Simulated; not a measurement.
W2N

Input file:

```
crystal:
  lattice:
    - [-2.802464312, 0.0, 0.0]
    - [-1.401232156, -2.4270052874, 0.0]
    - [0.0, 0.0, 17.4516838862]
  atoms:
    - { symbol: W, position: [0.0, 0.0, 0.0759303594] }
    - { symbol: W, position: [0.0, 1.0, 0.9240696406] }
    - { symbol: W, position: [0.3333333333, 0.3333333333, 0.2625177086] }
    - { symbol: W, position: [0.6666666667, 0.6666666667, 0.7374822914] }
    - { symbol: W, position: [0.3333333333, 0.3333333333, 0.4176067747] }
    - { symbol: W, position: [0.6666666667, 0.6666666667, 0.5823932253] }
    - { symbol: "N", position: [1.0, 0.0, 0.5] }
    - { symbol: "N", position: [0.3333333333, 0.3333333333, 0.1506839332] }
    - { symbol: "N", position: [0.6666666667, 0.6666666667, 0.8493160668] }
basis:
  ecutwfc: 420
kpoints:
  mp_grid: { grid: [16, 16, 3] }
hamiltonian:
  xc: pbesol
scf:
  occupations: { method: gaussian, width: 0.15 }
output:
  forces: true
  stress: true
  eigenvalues: true
  write_density: true
  write_potential: true
  elf: true
  volumetric_format: npy
```

Launched as:

```sh
dft run input.yaml --threads 2 --pin off --max-ram 5120MiB --backend cpu --events-out ev --progress --plain --runs-dir out
```

Below, planes, directions and counts refer to the conventional cell (a = 2.80 Å, b = 2.80 Å, c = 17.45 Å, α = 90.00°, β = 90.00°, γ = 120.00°).

Space group P-3m1; a cell that goes back to a database of computed crystals (as listed there, or changed since), not necessarily the ambient phase; computed without spin polarisation.

Theory: DFT PBEsol, scalar-relativistic, plane waves, PAW.

In a PAW calculation such maps are meaningful between the atoms, not at the nuclei.

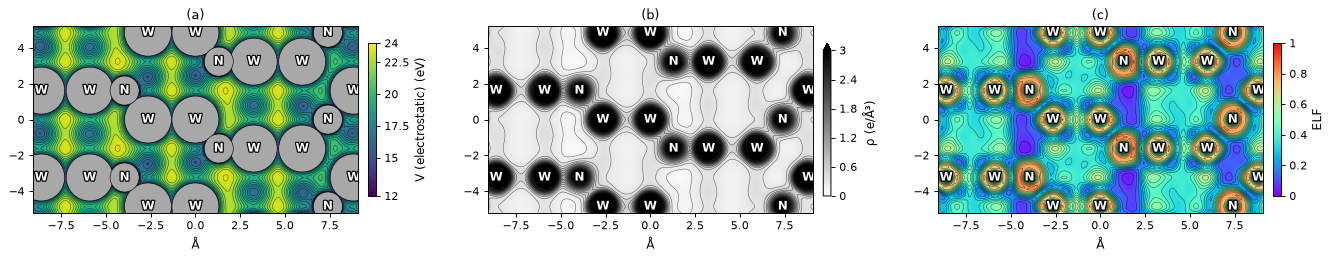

Figure 1. (a) electrostatic potential energy of an electron; (b) valence charge density (pseudo); (c) ELF on the (110) plane of the conventional cell. Grey discs cover the atomic cores in the potential map.

Question: Interpret the plot.

Answer:
- The section cuts through W and N sites.
- W–N (1.95 Å): the density is about 1.1 e/Å³ at the midpoint; the ELF peaks at about 0.85 in the valence shell of N, 0.6 Å from its nucleus, and drops to about 0.35 between the two atoms.
- W–W (2.65 Å): ρ at the midpoint is about 0.59 e/Å³; the ELF peaks at about 0.65 between the atoms.
- W–N (2.08 Å): ρ at the midpoint is about 0.8 e/Å³; the ELF peaks at about 0.80 in the valence shell of N, 0.6 Å from its nucleus, and is about 0.25 at the midpoint.
- W–N (2.16 Å): the density is about 0.63 e/Å³ at the midpoint; the ELF peaks at about 0.80 in the valence shell of N, 0.6 Å from its nucleus, and is about 0.20 at the midpoint.
- W–W (2.71 Å): ρ at the midpoint is about 0.48 e/Å³; the ELF reaches about 0.55 near the midpoint.
- Between the atoms the lowest density in this plane is 0.08 e/Å³.
- The features right at W lie inside the PAW spheres, where the map follows smoothed inner orbitals and isn't to be read closely.
- Outside the cores the potential energy rises away from the atoms and is highest about 1.7 Å from the nearest atoms; its zero is arbitrary.

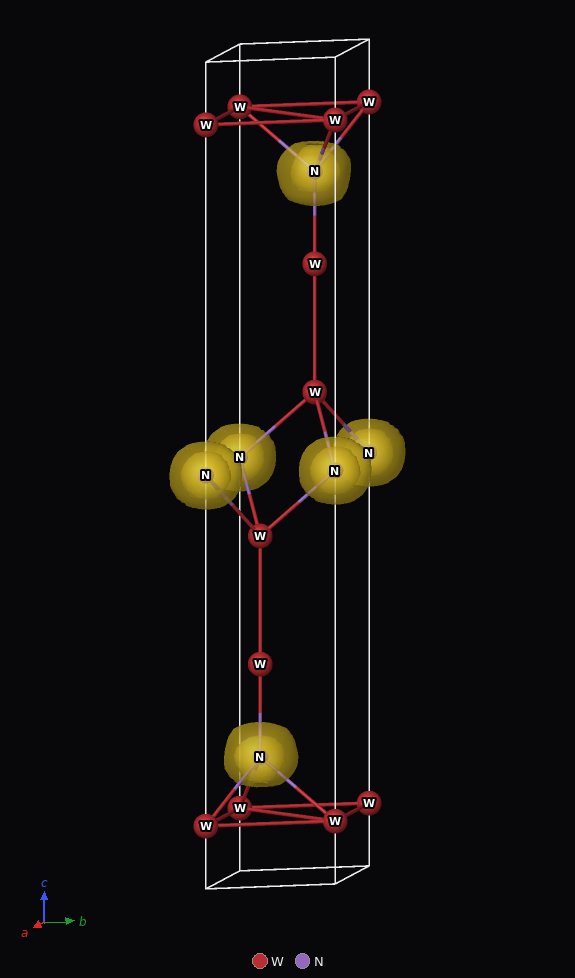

Figure 2. Isosurface of the electron localisation function at 0.75 (yellow), seen slightly off an axis. Only the valence region is drawn (cores and ρ < 0.01 e/Å³ removed). Sticks mark near contacts.

Question: What do the ELF domains correspond to?

Answer: The surface consists of three regions wrapped around N (the valence shell of each), counted in one cell of 9 atoms. Any copies at cell faces, edges or corners count once.

Question: Does the calculation give a band gap?

Answer: It has no gap at the Fermi level in this calculation; for some compounds with open d or f shells that is a failure of the functional, or of the magnetic order tried, and not a property.

Run time: the PBEsol single point behind this (9 atoms in its input) took 13 s of wall time on 2 threads of Intel Xeon Platinum 8488C (Sapphire Rapids), with a peak memory of 0.72 GiB. The host was shared, so the time is rough. The program was a development build.
